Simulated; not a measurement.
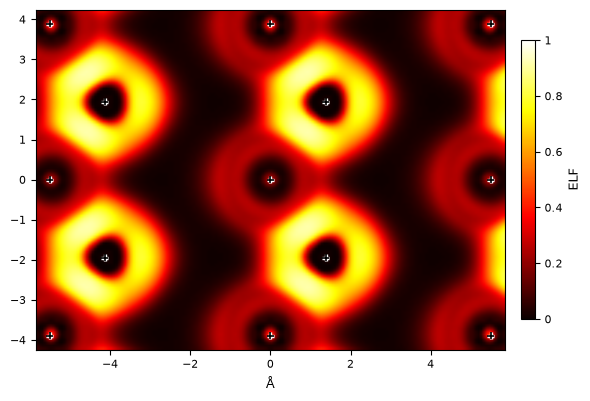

The electron localisation function on a plane through atoms (crosses mark nuclei in the plane).

Level of theory: DFT PBE, scalar-relativistic, plane waves, PAW.

Candidates:
A. AlAs, a = 4.04 Å, b = 4.04 Å, c = 6.64 Å, α = 90.00°, β = 90.00°, γ = 120.00°. Space group P6₃mc; a cell that goes back to a database of computed crystals (as listed there, or changed since), not necessarily the ambient phase.
B. GaP, a = 5.51 Å, b = 5.51 Å, c = 5.51 Å, α = 90.00°, β = 90.00°, γ = 90.00°. Space group F-43m.
C. WSe$_{2}$, a = 3.32 Å, b = 3.32 Å, c = 31.02 Å, α = 90.00°, β = 90.00°, γ = 120.00°. Space group P-6m2; a cell that goes back to a database of computed crystals (as listed there, or changed since), not necessarily the ambient phase.

Q: Which candidate gave the map?

A: Candidate B: GaP on the (101) plane of the conventional cell, which holds Ga and P. Ga–P (2.38 Å): the ELF peaks at about 0.90 in the valence shell of P, 0.9 Å from its nucleus, and is about 0.75 at the midpoint.

Wall time of the runs: PBE single point (4 atoms), 4.5 s on one thread; PBE cell relaxation (2 runs, 4 to 9 atoms), 24 s to 2.2 min each on 1 to 2 threads. They ran on various AMD EPYC, Arm Neoverse and Intel Xeon processors. Each time covers all that its run computed. The hosts were shared with other jobs. The program was a development build.
